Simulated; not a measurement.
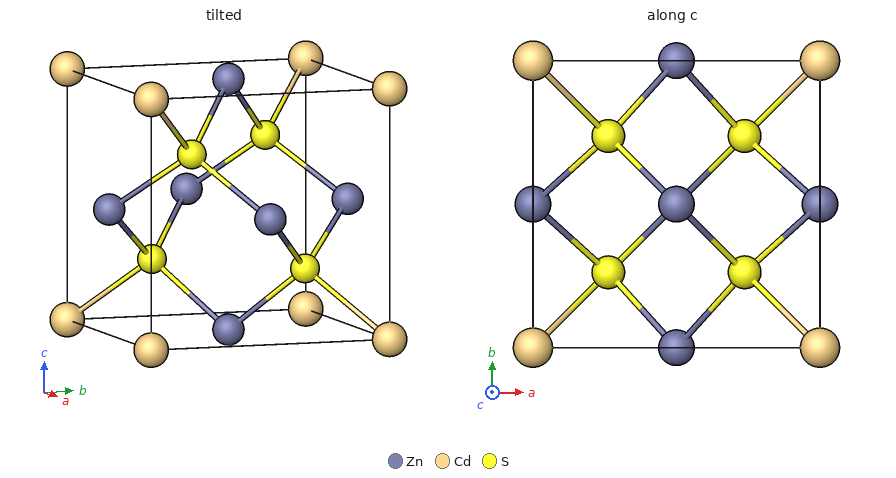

Ball-and-stick representation of a periodic structure, projected slightly off an axis and along the c axis. The conventional unit cell is drawn as a box.

Zn₃CdS₄, space group P-43m (No. 215), a = 5.511 Å, b = 5.511 Å, c = 5.511 Å, α = 90.00°, β = 90.00°, γ = 90.00°. The structure was taken from a structure listed in the Materials Project. Earlier steps of the study, as a rule a relaxation of our own, may have changed the cell and positions, so they can lie some per cent off the listed ones. The program was used for an electronic-structure calculation on it.

This one geometry was computed with an electronic-structure code (DFT, plane waves, PAW) at five levels of theory: PBE with spin-orbit coupling, r2SCAN, PBE0, HSE06 and PBE. It was relaxed beforehand with r2SCAN.

**Which level gives the highest pressure at this volume, and what does that say about its equilibrium volume?**

Highest: PBE with spin-orbit coupling (1.9 GPa) and PBE (2.0 GPa), which points to the largest equilibrium volume. Lowest, with the smallest volume: r2SCAN (0.0 GPa). Levels within 0.5 GPa of each other can't be told apart.

**How does the band gap change with the level of theory?**

PBE with spin-orbit coupling: a gap of 1.76 eV, direct; PBE: a gap of 1.78 eV, direct; r2SCAN: a gap of 2.30 eV, direct; HSE06: a gap of 2.94 eV, direct; PBE0: a gap of 3.59 eV, direct.

**Collect the results in a table.**

| level | cutoff (eV) | k-mesh of the run's cell | gap (eV) | pressure (GPa) |
| --- | --- | --- | --- | --- |
| PBE with spin-orbit coupling | 420 | 6×6×6 | 1.76 | 1.9 |
| r2SCAN | 500 | 6×6×6 | 2.30 | 0.0 |
| PBE0 | 420 | 4×4×4 | 3.59 | 0.9 |
| HSE06 | 420 | 4×4×4 | 2.94 | 1.1 |
| PBE | 420 | 6×6×6 | 1.78 | 2.0 |

Gaps are taken on the k-mesh, the band path or extra points of each run.

Cost: 5 timed runs behind this (inputs of 8 atoms) took 9.6 to 84 s of wall time each (median 36 s), on 4 threads of Arm Neoverse V2. Among them: PBE band structure, 9.6 s; r2SCAN single point, 10 s; HSE06 single point, 81 s; PBE0 single point, 84 s. Launch command: `dft run input.yaml --threads 4 --pin off --max-ram 5529MiB --backend cpu --events-out ev --progress --plain --runs-dir out`. The times give a sense of scale, and aren't a controlled comparison. The hosts were shared with other jobs. The program was a development build.
